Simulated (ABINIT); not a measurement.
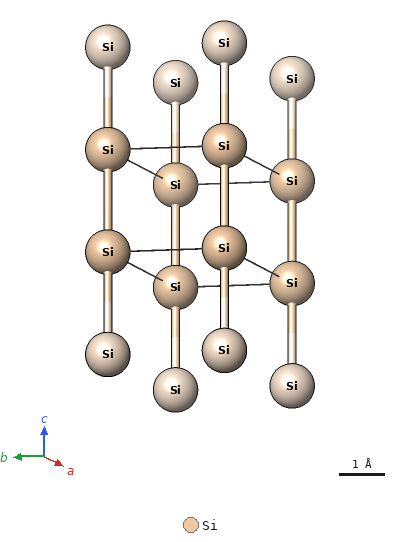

*The input geometry (ball-and-stick view of the cell of the calculation, seen at an oblique angle; neighbours outside the cell are drawn fainter). An atom can appear more than once, as a periodic image.*

Geometry relaxation, with input and output: Si (part 1 of 2)

Si (1 atom in the cell), computed with Kohn-Sham DFT of a periodic cell, LDA, PseudoDojo NC SR LDA v0.4 stringent, no spin polarisation (ABINIT 10.8.3).

The structure derives from a Materials Project entry.

Input:
```
# Pseudopotentials
pp_dirpath "./"
pseudos "Si.upf"

# Structure
acell 3*1.0
rprim
     4.9521082180     0.0000000000     0.0000000000
    -2.4760541091     4.2886515191     0.0000000000
     0.0000000000     0.0000000000     4.6607343234
ntypat 1
znucl 14
natom 1
typat 1
chkprim 0
chksymtnons 0
tolsym 1.0e-6
xred
            0.0            0.0            0.0

# Plane-wave basis
ecut 16.0
ecutsm 0.5

# k points
kptopt 1
ngkpt 9 9 8
nshiftk 1
shiftk 0.0 0.0 0.0

# Exchange and correlation
ixc 7

# Bands and occupations
nband 6
occopt 3
tsmear 0.05 eV

# SCF cycle
nstep 80
tolvrs 1.0e-12

# Output
iomode 3
prteig 0
prtebands 0
prtwf 0
prtden 0

# Relaxation
ionmov 2
optcell 2
ntime 50
tolmxf 2.0e-5
dilatmx 1.08
```

Hardware: 1 thread of Arm Neoverse V1, 24 GiB of memory available, shared host.

Launch command:
```bash
abinit run.abi > log 2>&1
```

What the program printed:
```
.Version 10.8.3 of ABINIT
 Symmetries : space group P6/m m m (#191); Bravais hP (primitive hexag.)
================================================================================
 Values of the parameters that define the memory need of the present run
     intxc =       0    ionmov =       2      iscf =       7    lmnmax =       6
     lnmax =       6     mgfft =      20  mpssoang =       3    mqgrid =    3001
     natom =       1  nloc_mem =       1    nspden =       1   nspinor =       1
    nsppol =       1      nsym =      24    n1xccc =    2501    ntypat =       1
    occopt =       3   xclevel =       1
       mpw =         397          nfft =        8000          nkpt =          60
================================================================================
================================================================================

--------------------------------------------------------------------------------
------------- Echo of variables that govern the present computation ------------
--------------------------------------------------------------------------------
 -outvars: echo values of preprocessed input variables --------
            acell      1.0000000000E+00  1.0000000000E+00  1.0000000000E+00 Bohr
              amu      2.80855000E+01
          chkprim           0
      chksymtnons           0
          dilatmx      1.08000000E+00
             ecut      1.60000000E+01 Hartree
           ecutsm      5.00000000E-01 Hartree
           ionmov           2
                       outvar_i_n : Printing only first  50 k-points.
              ixc           7
                       outvar_i_n : Printing only first  50 k-points.
         kptrlatt        9    0    0      0    9    0      0    0    8
          kptrlen      3.72858746E+01
            natom           1
            nband           6
            ngfft          20      20      20
             nkpt          60
            nstep          80
             nsym          24
            ntime          50
           ntypat           1
                       prtocc : prtvol=0, do not print more k-points.
           occopt           3
          optcell           2
           prtden           0
        prtebands           0
           prteig           0
            prtwf           0
            rprim      4.9521082180E+00  0.0000000000E+00  0.0000000000E+00
                      -2.4760541091E+00  4.2886515191E+00  0.0000000000E+00
                       0.0000000000E+00  0.0000000000E+00  4.6607343234E+00
          spgroup         191
           tolmxf      2.00000000E-05
           tolsym      1.00000000E-06
           tolvrs      1.00000000E-12
           tsmear      1.83746611E-03 Hartree
            typat      1
                       outvars : Printing only first  50 k-points.
            znucl       14.00000

================================================================================

 chkinp: Checking input parameters for consistency.

================================================================================
== DATASET  1 ==================================================================

--- !DatasetInfo
iteration_state: {dtset: 1, }
dimensions: {natom: 1, nkpt: 60, mband: 6, nsppol: 1, nspinor: 1, nspden: 1, mpw: 397, }
cutoff_energies: {ecut:  16.0, pawecutdg:  -1.0, }
electrons: {nelect:   4.00000000E+00, charge:   0.00000000E+00, occopt:   3.00000000E+00, tsmear:   1.83746611E-03, }
meta: {optdriver: 0, ionmov: 2, optcell: 2, iscf: 7, paral_kgb: 0, }
...

 Exchange-correlation functional for the present dataset will be:
  LDA: Perdew-Wang 92 LSD fit to Ceperley-Alder data - ixc=7
  J.P.Perdew and Y.Wang, PRB 45, 13244 (1992)

 Real(R)+Recip(G) space primitive vectors, cartesian coordinates (Bohr,Bohr^-1):
 R(1)=  4.9521082  0.0000000  0.0000000  G(1)=  0.2019342  0.1165868  0.0000000
 R(2)= -2.4760541  4.2886515  0.0000000  G(2)=  0.0000000  0.2331735  0.0000000
 R(3)=  0.0000000  0.0000000  4.6607343  G(3)=  0.0000000  0.0000000  0.2145585
 Unit cell volume ucvol=  9.8984053E+01 bohr^3
 Angles (23,13,12)=  9.00000000E+01  9.00000000E+01  1.20000000E+02 degrees

 getcut: wavevector=  0.0000  0.0000  0.0000  ngfft=  20  20  20
         ecut(hartree)=     18.662   => boxcut(ratio)=   2.07678

--- Pseudopotential description ------------------------------------------------
- pspini: atom type   1  psp file is ./Si.upf
  14.00000   4.00000  180309                  znucl, zion, pspdat
12 -1012 2 -1 1510                            pspcod,pspxc,lmax,lloc,mmax
     nproj     2     2     2

   2.66801583E+01                                ecore*ucvol(ha*bohr**3)
--------------------------------------------------------------------------------

================================================================================

=== [ionmov= 2] Broyden-Fletcher-Goldfarb-Shanno method (forces)
================================================================================

--- Iteration: ( 1/50) Internal Cycle: (1/1)
--------------------------------------------------------------------------------

---SELF-CONSISTENT-FIELD CONVERGENCE--------------------------------------------

--- !BeginCycle
iteration_state: {dtset: 1, itime: 1, icycle: 1, }
solver: {iscf: 7, nstep: 80, nline: 4, wfoptalg: 0, }
tolerances: {tolvrs: 1.00E-12, }
...

     iter   Etot(hartree)      deltaE(h)  residm     vres2
 ETOT  1  -4.2519077022186    -4.252E+00 4.629E-02 2.927E-01
 ETOT  2  -4.2534228581171    -1.515E-03 4.583E-03 2.625E-03
 ETOT  3  -4.2534235059568    -6.478E-07 8.794E-04 2.790E-05
 ETOT  4  -4.2534235144060    -8.449E-09 1.541E-03 1.317E-07
 ETOT  5  -4.2534235144377    -3.165E-11 2.860E-04 4.642E-10
 ETOT  6  -4.2534235144378    -1.208E-13 3.543E-04 6.372E-12
 ETOT  7  -4.2534235144378    -1.776E-15 1.492E-04 3.959E-15

 At SCF step    7       vres2   =  3.96E-15 < tolvrs=  1.00E-12 =>converged.

 Cartesian components of stress tensor (hartree/bohr^3)
  sigma(1 1)=  8.70117081E-05  sigma(3 2)=  0.00000000E+00
  sigma(2 2)=  8.70117081E-05  sigma(3 1)=  0.00000000E+00
  sigma(3 3)=  2.24825226E-05  sigma(2 1)=  6.55241384E-14

--- !ResultsGS
iteration_state: {dtset: 1, itime: 1, icycle: 1, }
comment   : Summary of ground state results
lattice_vectors:
- [  4.9521082,   0.0000000,   0.0000000, ]
- [ -2.4760541,   4.2886515,   0.0000000, ]
- [  0.0000000,   0.0000000,   4.6607343, ]
lattice_lengths: [   4.95211,    4.95211,    4.66073, ]
lattice_angles: [ 90.000,  90.000, 120.000, ] # degrees, (23, 13, 12)
lattice_volume:   9.8984053E+01
convergence: {deltae: -1.776E-15, res2:  3.959E-15, residm:  1.492E-04, diffor: null, }
etotal    :  -4.25342351E+00
entropy   :   0.00000000E+00
fermie    :   3.04140250E-01
cartesian_stress_tensor: # hartree/bohr^3
- [  8.70117081E-05,   6.55241384E-14,   0.00000000E+00, ]
- [  6.55241384E-14,   8.70117081E-05,   0.00000000E+00, ]
- [  0.00000000E+00,   0.00000000E+00,   2.24825226E-05, ]
pressure_GPa:  -1.9271E+00
xred      :
- [  0.0000E+00,   0.0000E+00,   0.0000E+00, Si]
cartesian_forces: # hartree/bohr
- [ -0.00000000E+00,  -0.00000000E+00,  -0.00000000E+00, ]
force_length_stats: {min:   0.00000000E+00, max:   0.00000000E+00, mean:   0.00000000E+00, }
...

 Integrated electronic density in atomic spheres:
 ------------------------------------------------
 Atom  Sphere_radius  Integrated_density
    1        2.00000          1.77940385

---OUTPUT-----------------------------------------------------------------------

 Cartesian coordinates (xcart) [bohr]
  0.00000000000000E+00  0.00000000000000E+00  0.00000000000000E+00
 Reduced coordinates (xred)
  0.00000000000000E+00  0.00000000000000E+00  0.00000000000000E+00
 Cartesian forces (fcart) [Ha/bohr]; max,rms= 0.00000E+00 0.00000E+00 (free atoms)
 -0.00000000000000E+00 -0.00000000000000E+00 -0.00000000000000E+00
 Gradient of E wrt nuclear positions in reduced coordinates (gred)
  0.00000000000000E+00 -0.00000000000000E+00  0.00000000000000E+00
 Scale of Primitive Cell (acell) [bohr]
  1.00000000000000E+00  1.00000000000000E+00  1.00000000000000E+00
 Real space primitive translations (rprimd) [bohr]
  4.95210821800000E+00  0.00000000000000E+00  0.00000000000000E+00
 -2.47605410910000E+00  4.28865151910000E+00  0.00000000000000E+00
  0.00000000000000E+00  0.00000000000000E+00  4.66073432340000E+00
 Unitary Cell Volume (ucvol) [Bohr^3]=  9.89840530348165E+01
 Angles (23,13,12)= [degrees]
  9.00000000000000E+01  9.00000000000000E+01  1.20000000000873E+02
 Lengths [Bohr]
  4.95210821800000E+00  4.95210821806932E+00  4.66073432340000E+00
 Stress tensor in cartesian coordinates (strten) [Ha/bohr^3]
  8.70117081446060E-05  6.55241384069263E-14  0.00000000000000E+00
  6.55241384069263E-14  8.70117081153651E-05  0.00000000000000E+00
  0.00000000000000E+00  0.00000000000000E+00  2.24825225864935E-05
 Total energy (etotal) [Ha]= -4.25342351443779E+00

--- Iteration: ( 2/50) Internal Cycle: (1/1)
--------------------------------------------------------------------------------

---SELF-CONSISTENT-FIELD CONVERGENCE--------------------------------------------

--- !BeginCycle
iteration_state: {dtset: 1, itime: 2, icycle: 1, }
solver: {iscf: 7, nstep: 80, nline: 4, wfoptalg: 0, }
tolerances: {tolvrs: 1.00E-12, }
...

     iter   Etot(hartree)      deltaE(h)  residm     vres2
 ETOT  1  -4.2534618904819    -4.253E+00 3.031E-02 1.659E-03
 ETOT  2  -4.2534625995130    -7.090E-07 4.805E-05 6.785E-06
 ETOT  3  -4.2534626010769    -1.564E-09 9.753E-04 1.758E-07
 ETOT  4  -4.2534626011213    -4.436E-11 2.214E-05 2.037E-10
 ETOT  5  -4.2534626011213    -4.974E-14 2.518E-05 1.379E-12
 ETOT  6  -4.2534626011213     2.043E-14 1.163E-05 1.942E-15

 At SCF step    6       vres2   =  1.94E-15 < tolvrs=  1.00E-12 =>converged.

 Cartesian components of stress tensor (hartree/bohr^3)
  sigma(1 1)=  6.03362092E-05  sigma(3 2)=  0.00000000E+00
  sigma(2 2)=  6.03362091E-05  sigma(3 1)=  0.00000000E+00
  sigma(3 3)=  7.34018417E-06  sigma(2 1)=  6.56563660E-14

--- !ResultsGS
iteration_state: {dtset: 1, itime: 2, icycle: 1, }
comment   : Summary of ground state results
lattice_vectors:
- [  4.9391815,   0.0000000,   0.0000000, ]
- [ -2.4695907,   4.2774566,   0.0000000, ]
- [  0.0000000,   0.0000000,   4.6575908, ]
lattice_lengths: [   4.93918,    4.93918,    4.65759, ]
lattice_angles: [ 90.000,  90.000, 120.000, ] # degrees, (23, 13, 12)
lattice_volume:   9.8401547E+01
convergence: {deltae:  2.043E-14, res2:  1.942E-15, residm:  1.163E-05, diffor: null, }
etotal    :  -4.25346260E+00
entropy   :   0.00000000E+00
fermie    :   3.06695488E-01
cartesian_stress_tensor: # hartree/bohr^3
- [  6.03362092E-05,   6.56563660E-14,   0.00000000E+00, ]
- [  6.56563660E-14,   6.03362091E-05,   0.00000000E+00, ]
- [  0.00000000E+00,   0.00000000E+00,   7.34018417E-06, ]
pressure_GPa:  -1.2554E+00
xred      :
- [  0.0000E+00,   0.0000E+00,   0.0000E+00, Si]
cartesian_forces: # hartree/bohr
- [ -0.00000000E+00,  -0.00000000E+00,  -0.00000000E+00, ]
force_length_stats: {min:   0.00000000E+00, max:   0.00000000E+00, mean:   0.00000000E+00, }
...

 Integrated electronic density in atomic spheres:
 ------------------------------------------------
 Atom  Sphere_radius  Integrated_density
    1        2.00000          1.77447767

---OUTPUT-----------------------------------------------------------------------

 Cartesian coordinates (xcart) [bohr]
  0.00000000000000E+00  0.00000000000000E+00  0.00000000000000E+00
 Reduced coordinates (xred)
  0.00000000000000E+00  0.00000000000000E+00  0.00000000000000E+00
 Cartesian forces (fcart) [Ha/bohr]; max,rms= 0.00000E+00 0.00000E+00 (free atoms)
 -0.00000000000000E+00 -0.00000000000000E+00 -0.00000000000000E+00
 Gradient of E wrt nuclear positions in reduced coordinates (gred)
  0.00000000000000E+00 -0.00000000000000E+00  0.00000000000000E+00
 Scale of Primitive Cell (acell) [bohr]
  4.93918147615322E+00  4.93918147622236E+00  4.65759077145914E+00
 Real space primitive translations (rprimd) [bohr]
  4.93918147615322E+00  0.00000000000000E+00  0.00000000000000E+00
 -2.46959073817635E+00  4.27745663227247E+00  0.00000000000000E+00
  0.00000000000000E+00  0.00000000000000E+00  4.65759077145914E+00
 Unitary Cell Volume (ucvol) [Bohr^3]=  9.84015469687908E+01
 Angles (23,13,12)= [degrees]
  9.00000000000000E+01  9.00000000000000E+01  1.20000000000873E+02
 Lengths [Bohr]
  4.93918147615322E+00  4.93918147622236E+00  4.65759077145914E+00
 Stress tensor in cartesian coordinates (strten) [Ha/bohr^3]
  6.03362091660302E-05  6.56563660352938E-14  0.00000000000000E+00
  6.56563660352938E-14  6.03362091367307E-05  0.00000000000000E+00
  0.00000000000000E+00  0.00000000000000E+00  7.34018416846585E-06
 Total energy (etotal) [Ha]= -4.25346260112130E+00

 Difference of energy with previous step (new-old):
           Absolute (Ha)=-3.90867E-05
           Relative     =-9.18942E-06

--- Iteration: ( 3/50) Internal Cycle: (1/1)
--------------------------------------------------------------------------------

---SELF-CONSISTENT-FIELD CONVERGENCE--------------------------------------------

--- !BeginCycle
iteration_state: {dtset: 1, itime: 3, icycle: 1, }
solver: {iscf: 7, nstep: 80, nline: 4, wfoptalg: 0, }
tolerances: {tolvrs: 1.00E-12, }
...

     iter   Etot(hartree)      deltaE(h)  residm     vres2
 ETOT  1  -4.2534899064809    -4.253E+00 6.760E+00 1.076E-02
 ETOT  2  -4.2534946609929    -4.755E-06 5.824E-06 3.132E-05
 ETOT  3  -4.2534946686669    -7.674E-09 1.937E-06 9.548E-07
 ETOT  4  -4.2534946689062    -2.392E-10 2.999E-06 8.691E-10
 ETOT  5  -4.2534946689063    -1.368E-13 1.649E-06 5.793E-12
 ETOT  6  -4.2534946689063    -1.243E-14 1.617E-06 1.066E-14

 At SCF step    6       vres2   =  1.07E-14 < tolvrs=  1.00E-12 =>converged.

 Cartesian components of stress tensor (hartree/bohr^3)
  sigma(1 1)= -4.73363494E-06  sigma(3 2)=  0.00000000E+00
  sigma(2 2)= -4.73363497E-06  sigma(3 1)=  0.00000000E+00
  sigma(3 3)= -8.84229414E-06  sigma(2 1)=  6.57176084E-14

--- !ResultsGS
iteration_state: {dtset: 1, itime: 3, icycle: 1, }
comment   : Summary of ground state results
lattice_vectors:
- [  4.9110280,   0.0000000,   0.0000000, ]
- [ -2.4555140,   4.2530750,   0.0000000, ]
- [  0.0000000,   0.0000000,   4.6543007, ]
lattice_lengths: [   4.91103,    4.91103,    4.65430, ]
lattice_angles: [ 90.000,  90.000, 120.000, ] # degrees, (23, 13, 12)
lattice_volume:   9.7214241E+01
convergence: {deltae: -1.243E-14, res2:  1.066E-14, residm:  1.617E-06, diffor: null, }
etotal    :  -4.25349467E+00
entropy   :   0.00000000E+00
fermie    :   3.11658949E-01
cartesian_stress_tensor: # hartree/bohr^3
- [ -4.73363494E-06,   6.57176084E-14,   0.00000000E+00, ]
- [  6.57176084E-14,  -4.73363497E-06,   0.00000000E+00, ]
- [  0.00000000E+00,   0.00000000E+00,  -8.84229414E-06, ]
pressure_GPa:   1.7956E-01
xred      :
- [  0.0000E+00,   0.0000E+00,   0.0000E+00, Si]
cartesian_forces: # hartree/bohr
- [ -0.00000000E+00,  -0.00000000E+00,  -0.00000000E+00, ]
force_length_stats: {min:   0.00000000E+00, max:   0.00000000E+00, mean:   0.00000000E+00, }
...
```

Cost: the LDA cell relaxation behind this needed 12 s of wall time on one thread of Arm Neoverse V1. The machine was shared, so the time is rough.
